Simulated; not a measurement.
## Electronic structure of Hf6Si6TeO23 (cell with a defect) in real space

```
Hf Si Te O
1.0
     0.00000   -6.64491    0.00000
     6.64491    0.00000    0.00000
    -3.32245    3.32245    9.02242
Hf Si Te O
6 6 1 23
Direct
  0.01490 0.99830 0.99661
  0.65202 0.66851 0.33701
  0.33920 0.32904 0.65808
  0.57966 0.08242 0.16484
  0.24337 0.74833 0.49666
  0.93047 0.40153 0.80306
  0.05266 0.57898 0.15795
  0.75329 0.24502 0.49004
  0.42736 0.91470 0.82940
  0.16667 0.16489 0.32978
  0.83699 0.83231 0.66462
  0.34887 0.52212 0.04425
  0.67411 0.47452 0.94905
  0.29265 0.10616 0.21232
  0.95622 0.77157 0.54315
  0.11043 0.70070 0.04780
  0.69845 0.37281 0.37590
  0.35958 0.03791 0.70795
  0.11043 0.34710 0.04780
  0.69845 0.00308 0.37590
  0.35958 0.67003 0.70795
  0.92443 0.10182 0.20363
  0.58974 0.77376 0.54752
  0.24755 0.43051 0.86101
  0.50825 0.38511 0.14062
  0.22703 0.04155 0.45027
  0.90664 0.71087 0.78530
  0.94099 0.64263 0.28527
  0.62999 0.30531 0.61063
  0.30306 0.97519 0.95038
  0.30375 0.64670 0.29340
  0.00013 0.30158 0.60316
  0.67118 0.97627 0.95254
  0.22703 0.40872 0.45027
  0.90664 0.07444 0.78530
  0.50825 0.75551 0.14062
```

Method: DFT PBE, scalar-relativistic, plane waves, PAW.

In a PAW calculation such maps are meaningful between the atoms, not at the nuclei.

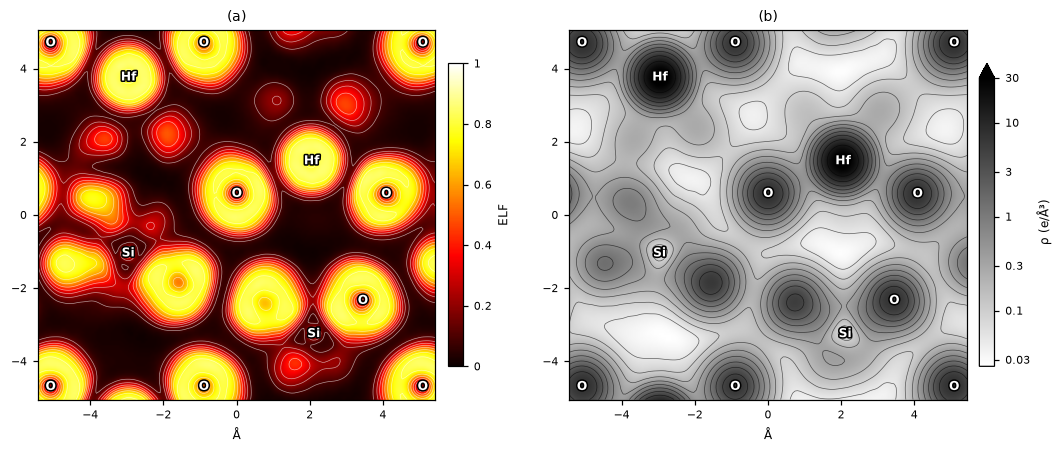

Figure 1. (a) ELF; (b) valence pseudo-density on the (110) plane of the calculation cell.

Q: What does the map show?

A:
- The section cuts through Hf, Si and O sites.
- Atoms just off the plane (Si, 0.9 Å away and O, 0.3 Å away) can leave unmarked features too.
- Si–O (1.63 Å): ρ is about 1.2 e/Å³ halfway; the ELF peaks at about 0.85 between the atoms, as expected for a short, strongly polar bond.
- Between the atoms the lowest density in this plane is 0.03 e/Å³.
- The features right at Hf lie inside the PAW spheres, where the map follows smoothed inner orbitals and isn't to be read closely.

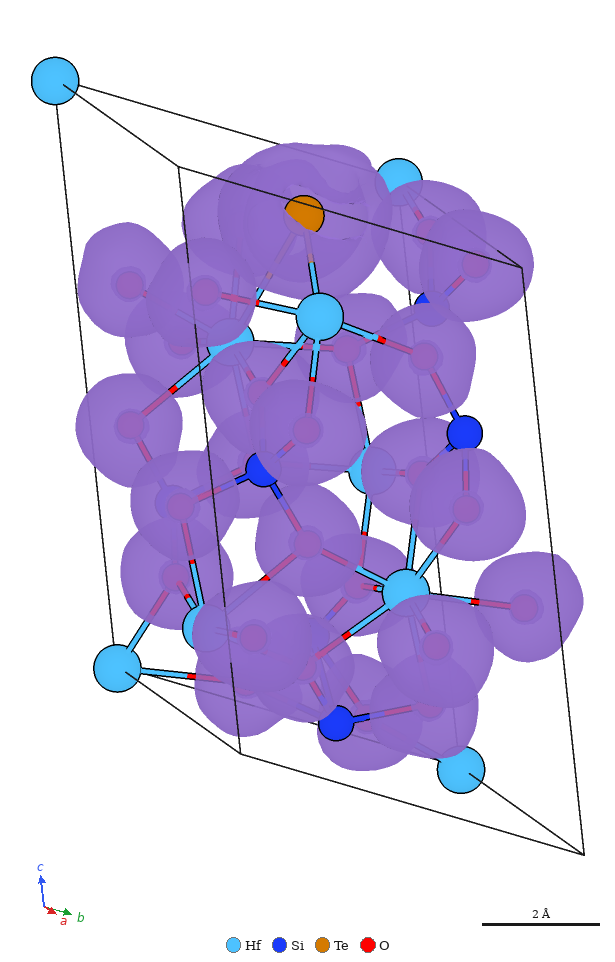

Figure 2. Isosurface of the electron localisation function at 0.6 (purple), seen slightly off an axis. Only the valence region is drawn (cores and ρ < 0.01 e/Å³ removed). Sticks mark near contacts.

Q: What do the ELF domains correspond to?

A: The ELF exceeds this value in 23 regions on O in which the atom's valence shell and bonds are merged and one region on Te in which the atom's valence shell and bonds are merged, counted in one cell of 36 atoms. Any copies at cell faces, edges or corners count once.


Si–O (1.60 Å): the ELF peaks at about 0.85 between the atoms; a short, strongly polar bond. Hf–O (1.98 Å): the ELF peaks at about 0.85 in the valence shell of O, 0.6 Å from its nucleus, and drops to about 0.20 between the two atoms; no shared electron pair shows on this line.

Q: Does the calculation make it a metal, or give it a gap?

A: It is gapped, with a Kohn–Sham gap of 2.1 eV at the computed k-points, an upper bound to the gap of this method.

Timing: the PBE relaxation behind this (36 atoms in its input) needed 2.4 min (wall time) on 8 threads of Arm Neoverse V1, with a peak memory of 2.3 GiB. Launch command: `dft run input.yaml --threads 8 --pin off --max-ram 16384MiB --backend cpu --events-out ev --progress --plain --runs-dir out`. The host was shared, and the program was a development build.
